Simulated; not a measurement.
## A series of single points on Sr

System: Sr (P2₁/m, 2 atoms in the cell).
Method: DFT PBEsol, scalar-relativistic, plane waves, PAW, no spin polarisation.

The 5 runs differ only in the geometry, by a strain of the cell at fixed fractional positions. Against run 3, the strain is εxx = η. The structure derives from an entry of the Crystallography Open Database.

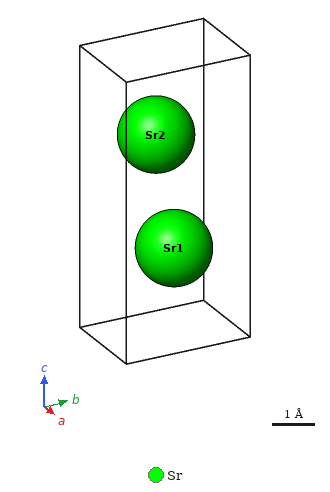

Figure 1. The structure of run 3 (spheres-only view of the cell of the calculation, seen slightly off an axis; atoms are numbered from 1 in the order of the input).

**Input of run 3**
```yaml
crystal:
  lattice:
    - [4.1945366888, 0.0, 0.0]
    - [-2.0972683444, 3.6325753296, 0.0]
    - [0.0, 0.0, 6.8785266073]
  atoms:
    - { symbol: Sr, position: [0.2498914598, 0.6666666667, 0.25] }
    - { symbol: Sr, position: [0.7501085402, 0.3333333333, 0.75] }
basis:
  ecutwfc: 420
kpoints:
  mp_grid: { grid: [12, 12, 8] }
hamiltonian:
  xc: pbesol
scf:
  occupations: { method: gaussian, width: 0.15 }
output:
  forces: true
  stress: true
  eigenvalues: true
```

Command:
```bash
dft run input.yaml --threads 1 --pin off --max-ram 2048MiB --backend cpu --events-out ev --progress --plain --runs-dir out
```

Lattice vectors (Å) and fractional positions of run 3:
```
   4.194537    0.000000    0.000000
  -2.097268    3.632575    0.000000
   0.000000    0.000000    6.878527
Sr  0.249891  0.666667  0.250000
Sr  0.750109  0.333333  0.750000
```

Run 4 differs from it as follows:
```diff
-    - [4.1945366888, 0.0, 0.0]
-    - [-2.0972683444, 3.6325753296, 0.0]
+    - [4.3413454729, 0.0, 0.0]
+    - [-2.1706727365, 3.6325753296, 0.0]
```

**Results, with one run withheld**

| run | strain parameter η (%) | free energy per atom, from the lowest run given (meV) | pressure (GPa) |
| --- | --- | --- | --- |
| 1 | −7.0000 | 14.45 | 0.90 |
| 2 | −3.5000 | 0.93 | 0.40 |
| 3 | 0.0000 | 0.00 | −0.02 |
| 4 | 3.5000 | ? | ? |
| 5 | 7.0000 | 25.67 | −0.67 |

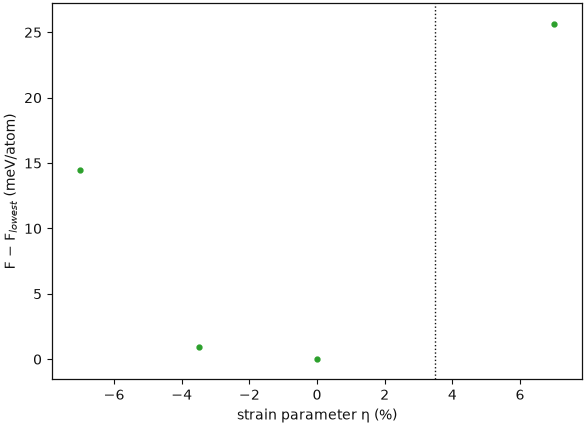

Figure 2. Free energy per atom of the runs given; the dotted line marks run 4.

What should run 4 give?

A quadratic polynomial in the coordinate, fitted to the 4 runs given, misses them by at most 0.74 meV per atom. With x = η + 0.8750, it reads F = −0.96236 + 0.094974 x + 0.41889 x² (meV per atom). At run 4 it gives 7.47 meV per atom, and the run itself gives 8.88. The fit has its minimum at η = −0.9884 %.

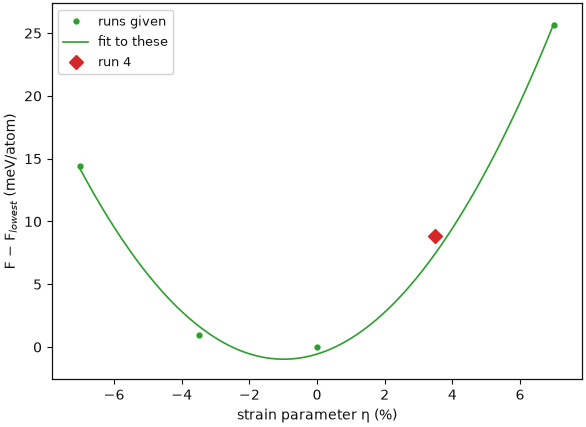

Figure 3. The fit and the withheld run.

**Output, shortened to warnings, some set-up lines, iterations and results (run 4)**
```
Basis set: ecut = 420 eV, 2137 PW (Γ), exchange–correlation on 60×60×96 points (8 copies of the dense FFT grid, shifted against one another)
Symmetry: 4 space group operations
k-points: 370 of 1152
Initial density: superposition of atomic densities (neutral atoms: chi_scale 0, normalization atom), corrected by the library's trained network
[...]
SCF iter   1: F=—  HF=-6984.343993 eV  |F-HF|=—  |Δ(HF+E_count)|=         —  Δρ=1.75e-3  dr2=5.43e-3  ethr=1.77e-3  ⟨swp⟩=8.4  Hψ=37420  notcnv=0
SCF iter   2: F=—  HF=-6984.344438 eV  |F-HF|=—  |Δ(HF+E_count)|=   4.46e-4  Δρ=1.01e-3  dr2=2.54e-3  ethr=2.72e-5  ⟨swp⟩=2.2  Hψ=10934  notcnv=0
SCF iter   3: F=—  HF=-6984.343941 eV  |F-HF|=—  |Δ(HF+E_count)|=   4.98e-4  Δρ=2.14e-4  dr2=9.70e-5  ethr=1.27e-5  ⟨swp⟩=1.5  Hψ=5545  notcnv=0
SCF iter   4: F=—  HF=-6984.343915 eV  |F-HF|=—  |Δ(HF+E_count)|=   2.56e-5  Δρ=5.36e-5  dr2=2.93e-6  ethr=4.85e-7  ⟨swp⟩=2.5  Hψ=7398  notcnv=0
SCF iter   5: F=—  HF=-6984.343916 eV  |F-HF|=—  |Δ(HF+E_count)|=   7.64e-7  Δρ=1.23e-5  dr2=1.94e-7  ethr=1.46e-8  ⟨swp⟩=2.4  Hψ=8671  notcnv=0
SCF iter   6: F=-6984.343916 eV  HF=-6984.343916 eV  |F-HF|=3.64e-11  |Δ(HF+E_count)|=   5.03e-8  Δρ=2.67e-6  dr2=1.23e-8  ethr=5.00e-10  ⟨swp⟩=7.2  Hψ=28244  notcnv=0
SCF 1 converged in 6 iterations: F = -6984.343916 eV  dr2 = 1.23e-8
SCF converged after 6 iterations
Free energy (F): -6984.343916 eV
Harris-Foulkes:  -6984.343916 eV  (|F-HF|=3.64e-11)
Internal energy: -6984.316893 eV  (E = F + TS)
E sigma→0 (E₀):  -6984.330405 eV
Entropy (-TS):   -0.027023 eV (-13.511 meV/atom)
Fermi energy:    5.060866 eV
--- Per-component energies (eV) ---
  E_band       = -271.500453
  E_kinetic    = 482.908509
  E_local      = -1540.554021  (includes V_loc(G=0)·N_el)
  E_nonlocal   = 408.605502
  E_hartree    = 389.034526
  E_xc         = -338.860716
  E_vxc        = -317.087261  (∫ρ·V_xc dr)
  E_paw        = -5289.150514  (= ΣΔE_a)
  E_vpaw       = -83.444100  (= ΣTr[D̂ρ^β])
  E_aug_tail   = -0.000003  (compensation charges beyond the density's cutoff)
  E_ewald      = -1096.568872
  E_core_change = 0.268695  (= ΣΔE_core)
  E_smearing   = -0.027023  (= −TS)
  E_closure    = 0.000000  (closes the sum)
  Σ components = -6984.343916   (vs F -6984.343916, Δ=0.00e0)
--- Forces (eV/Å), atoms counted from 1 ---
  atom   1  Sr     0.20203034     0.11783414     0.00000000
  atom   2  Sr    -0.20203034    -0.11783414     0.00000000
  max |Σ_I F_I| component: 2.78e-17 eV/Å
--- Stress (GPa, compression-positive) ---
       -1.148592       0.789080       0.000000
        0.789080      -0.348193       0.000000
        0.000000       0.000000       0.378067
  P = ⅓ Tr σ = -0.3729 GPa (-3.729 kbar)
```

Time and hardware: 5 timed runs behind this (PBEsol single point; inputs of 2 atoms) needed 20 to 25 s of wall time each (median 23 s), on one thread of Arm Neoverse V2. The hosts were shared with other jobs. The program was a development build.
